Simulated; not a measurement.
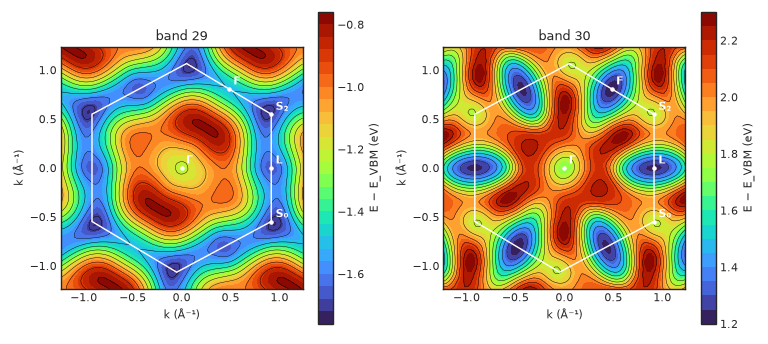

Two bands of InSe (space group R3m, No. 160) over the plane through Γ, L and F: the highest mostly filled and the lowest mostly empty one.

All numbers here come from DFT PBE, scalar-relativistic, plane waves, PAW; levels and slopes on a dense k mesh at the converged density. No spin polarisation. k mesh for the levels: 18×18×18. Cell and positions as given, without relaxation (largest force 0.4 eV/Å).

Give both levels and their distance at the named points.

```csv
point,lower band (eV),upper band (eV),distance (eV)
Γ,−1.21,1.70,2.91
L,−1.67,1.22,2.89
F,−1.50,1.19,2.69
```

Where are the band edges of the whole zone?

The valence band has one maximum at T, principal masses 0.051, 2.59 and 2.59 mₑ; the conduction band has one minimum at T, principal masses 0.053, 0.12 and 0.12 mₑ. The gap is direct, 0.44 eV at this level of theory (semilocal functionals give gaps that are too small, and can reorder valleys that lie close).

Spin-orbit coupling, left out here, can change the gap, its kind, the place of the band edges and the masses, since the compound holds In and Se. The mesh is coarse (steps of 0.10 Å⁻¹).

The run behind this (4 atoms in its input) took 2 min on one thread of Intel Xeon 6975P-C (Granite Rapids), with a peak memory of 1.3 GiB. Command: `dft run input.yaml --threads 1 --pin off --max-ram 3072MiB --backend cpu --events-out ev --progress --plain --runs-dir out`. The host was shared, so the time is rough. The program was a development build.
